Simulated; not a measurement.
System Te₂W (space group P-6m2, No. 187); source of the atomic positions: coordinates from a relaxation with DFT PBE+D3(BJ), scalar-relativistic, plane waves, PAW.

```yaml
crystal:
  lattice:
    - [3.50934, 0.00000, 0.00000]
    - [-1.75467, 3.03917, 0.00000]
    - [0.00000, 0.00000, 17.35043]
  atoms:
    - { symbol: Te, position: [0.33333, 0.66667, 0.89485] }
    - { symbol: Te, position: [0.33333, 0.66667, 0.10515] }
    - { symbol: W, position: [0.00000, 0.00000, 0.00000] }
```

Bonds are taken as Te–W below 3.1 Å; no other contact counts. Simplification: prune 0- and 1-connected atoms, fold 2-connected ones into links.

What net does this leave?

The result is a binodal (3,6)-connected, two-periodic (layers) net: Te is a 3-connected node; W is a 6-connected node, in the ratio 2:1. It is the net of the trigonal-prismatic layers of 2H-MoS2. The layers lie parallel to (001).

```tsv
node	links	point symbol	coordination sequence
Te	3	4^3	3 13 9 24
W	6	4^3.6^12	6 6 18 12
```

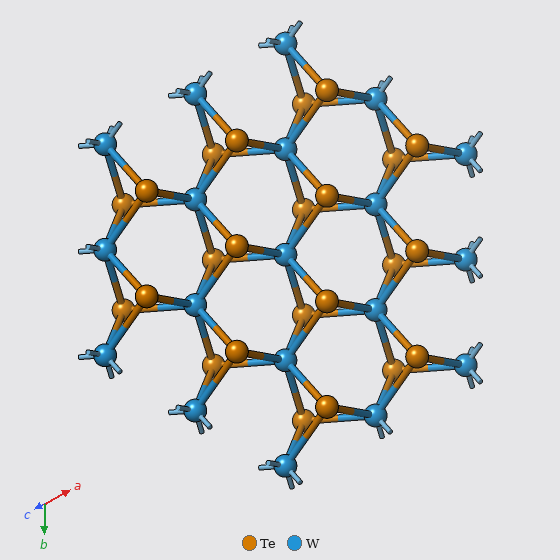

Nodes are coloured by element. One layer is drawn. Edges to nodes outside the piece are drawn as stubs.

Time and hardware: a run of the PBE+D3(BJ) cell relaxation behind this (3 atoms in its input) needed 69 s of wall time on one thread of Intel Xeon Platinum 8375C (Ice Lake). Command: `dft run input.yaml --threads 1 --pin off --max-ram 2560MiB --backend cpu --events-out ev --progress --plain --runs-dir out`. The host was shared, so the time is rough. The program was a development build.
